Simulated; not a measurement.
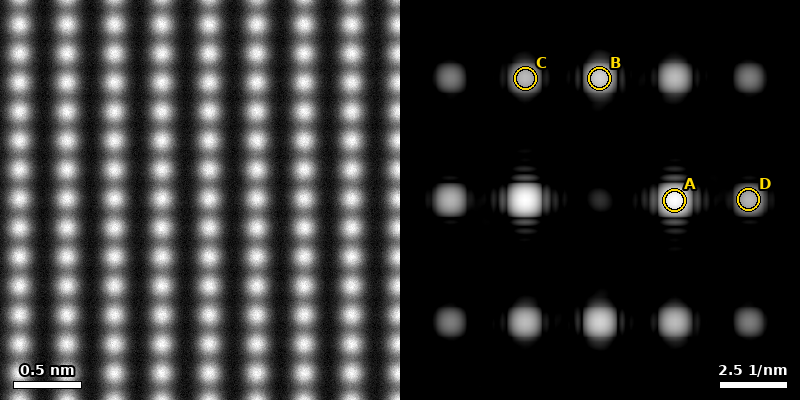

iDPC-like image of Ba (Fm-3m, No. 225) along [211]. Simulated as the projected potential of neutral atoms (B = 0.5 Å²) blurred by a 1.08 Å probe, the thin-sample limit of integrated differential phase contrast. The display is stretched by a gamma of 0.8; percentages refer to the linear signal. Shot noise was added. Model: coordinates from a relaxation with DFT PBEsol, scalar-relativistic, plane waves, PAW.

The right panel is the modulus of the image's Fourier transform on a logarithmic scale.

a = 6.163 Å, b = 6.163 Å, c = 6.163 Å, α = 90.00°, β = 90.00°, γ = 90.00°

Index the marked spots and give their plane spacings (the zone axis points at the viewer; indices equivalent by symmetry, or all signs reversed, are as good).

A: (-1 1 1), d = 3.56 Å; B: (0 -2 2), d = 2.18 Å; C: (1 -3 1), d = 1.86 Å; D: (-2 2 2), d = 1.78 Å. A and B enclose 90°, and every spot obeys the zone law hu + kv + lw = 0 for [211].

The PBEsol cell relaxation behind this took 4.1 s of wall time on one thread (processor not recorded). The program was a development build.
